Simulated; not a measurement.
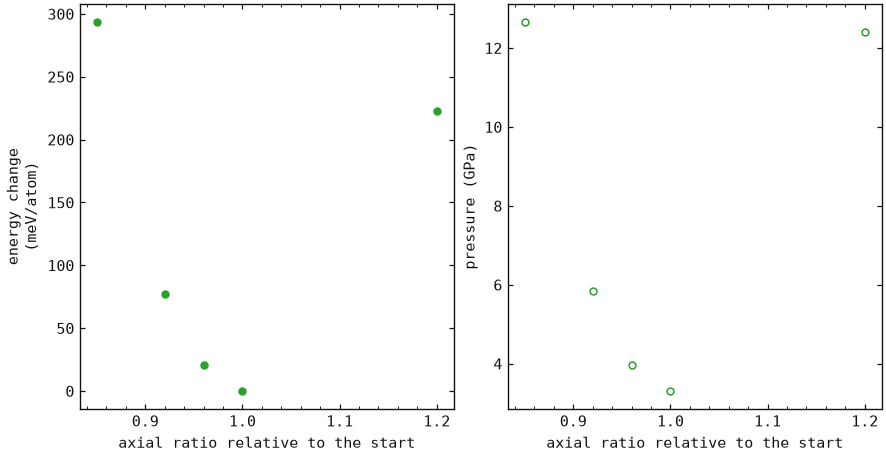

The plot gives the computed energy change and pressure against relative axial ratio for KNbO₃, space group P4mm (No. 99).

Structure:
```
CELL_PARAMETERS angstrom
3.99600 0.00000 0.00000
0.00000 3.99600 0.00000
0.00000 0.00000 4.06300
ATOMIC_POSITIONS crystal
K 0.00000 0.00000 0.01800
Nb 0.50000 0.50000 0.50000
O 0.50000 0.50000 0.04400
O 0.50000 0.00000 0.54000
O 0.00000 0.50000 0.54000
```

How it was computed, with an electronic-structure code: deformation of a crystal at fixed volume, lengths along the axis scaled against those across it, fractional coordinates fixed, by plane-wave density functional theory with PAW datasets, free energies less that of the undisturbed cell, pressure positive in compression; scalar-relativistic. Level: PBE, no spin polarisation.

| setting | value |
| --- | --- |
| wave cutoff | 420 eV |
| k mesh | 8×8×8 |
| occupations | Gaussian |
| smearing width | 0.05 eV |
| k shift | (0, 0, 0) (mesh steps) |
| start | as given |
| path | tetragonal |
| axis direction | (0, 0, 1) (Cartesian unit vector) |

The points at relative axial ratio 1.05 and 1.10 are left out of the plot. What values does the calculation give there?

```csv
axial ratio relative to the start,energy change (meV/atom),pressure (GPa)
1.05,12,3.872
1.10,58,5.722
```

Limits of the calculation: reference crystal is not relaxed; the atomic fractions, and in a volume scan the shape, are frozen while scaling, which makes layered, chain and framework solids too stiff.

Run times: 7 of the runs behind this (PBE single point; inputs of 5 atoms) needed 6.2 to 7.7 s of wall time each (median 6.8 s), on one thread (processor not recorded). The program was a development build.
